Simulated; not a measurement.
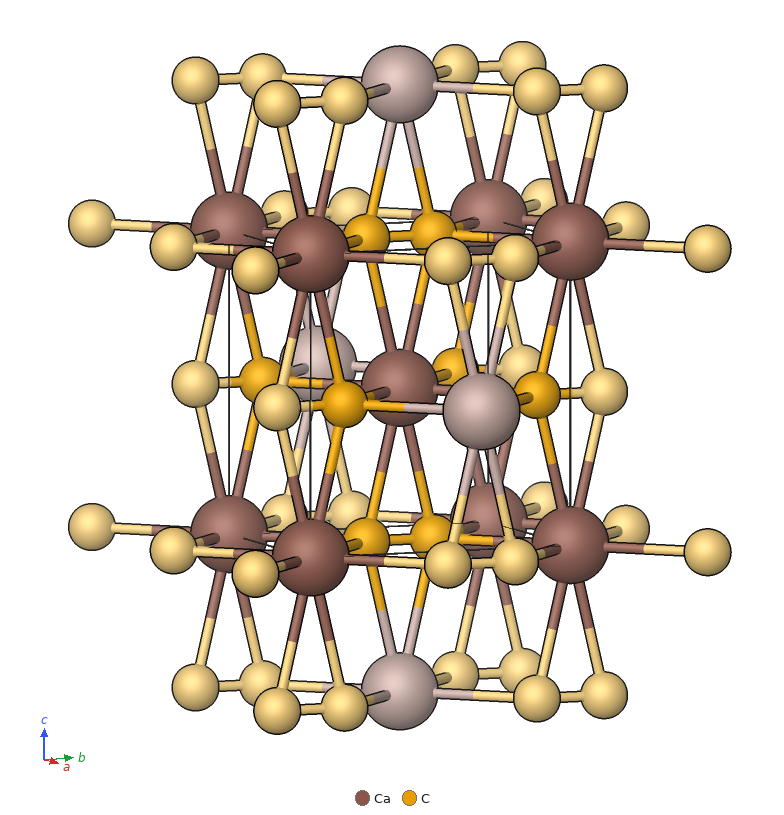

Crystal structure, ball-and-stick style, seen slightly off an axis. Lines trace the edges of the conventional unit cell. Atoms just outside the outline that bond to atoms inside are added, in fainter colours.

Lattice: a = 3.739 Å, b = 4.854 Å, c = 5.287 Å, α = 90.00°, β = 90.00°, γ = 90.00°.

Determine the stoichiometry.

Answer. CaC2. The cell holds 2 Ca, 4 C, counting shared atoms by their share.

Which space group does it belong to?

Answer. Immm (No. 71), with Ca on 2a and C on 4h.

Describe the environment of the C atoms.

Answer. Each C has four Ca and one C (about 2.6 to 2.7 Å to Ca, 1.3 Å to C).

What kind of network do the bonds form?

Answer. The bonds build a three-dimensional framework.

Provenance: a structure listed in the Materials Project. Earlier steps of the study may have refined or changed the cell and positions. It was the input of a calculation with the program.

Run time: the run behind this (3 atoms in its input, 3 SCF iterations) took 7.7 s on one thread (processor not recorded). The program was a development build.
